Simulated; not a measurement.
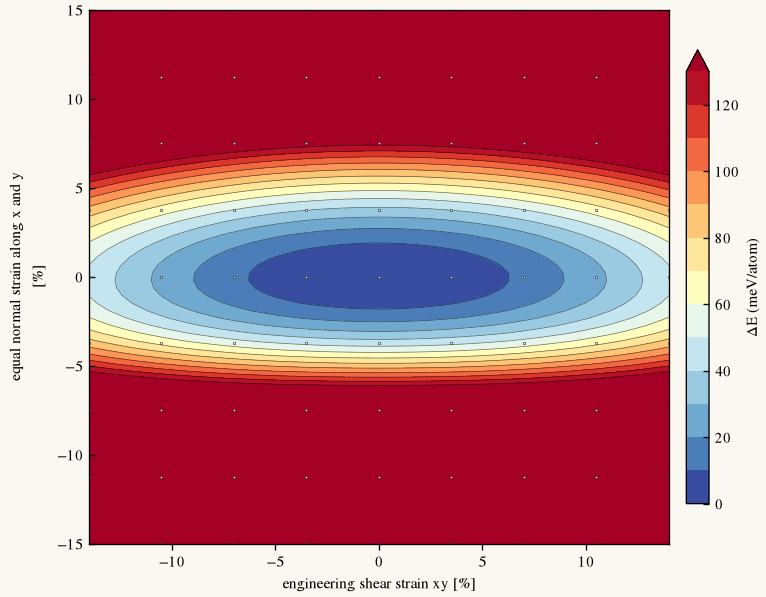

Si (I4/mmm, No. 139; 4 atoms in the cell). The energy is mapped over two homogeneous strains (x along [1 0 0], y along [0 1 0], z along [0 0 1] of the conventional cell). Coordinates scanned: (1) engineering shear strain xy; (2) equal normal strain along x and y. Nothing is relaxed (fractional coordinates fixed). Grid: 9 × 9 points; 45 points were computed and 36 follow by symmetry. Points are written as (first, second). Energies are in meV/atom, from the lowest grid point. The band gap closes in part of the range. These are results of DFT PBE, scalar-relativistic, plane waves, PAW, not measurements. Settings: cutoff 420 eV, k-mesh 10×10×10, gaussian smearing 0.05 eV, no spin polarisation.

The picture shows filled contours, dots at the grid points, one colour for all values above the top of the scale. Between grid points the surface is interpolated.

> Where is the minimum, and how stiff is the crystal against these two strains (in GPa)?

The interpolated minimum is at 0.0 % and 0.0 %. Divided by the cell volume of 86.4 Å³, the second derivatives of the energy there are about 37 GPa along the first strain and 430 GPa along the second, with a cross term of about 0 GPa (clamped ions). Round the minimum the two coordinates are nearly uncoupled.

PAW datasets: the set soft_1.

Run time: the run behind this (4 atoms in its input) took 7.4 min of wall time on one thread of AMD EPYC 7R43 (Zen 3). Launch command: `dft run input.yaml --threads 1 --pin off --max-ram 2048MiB --backend cpu --events-out ev --progress --plain --runs-dir out`. The host was shared, so the time is rough. The program was a development build.
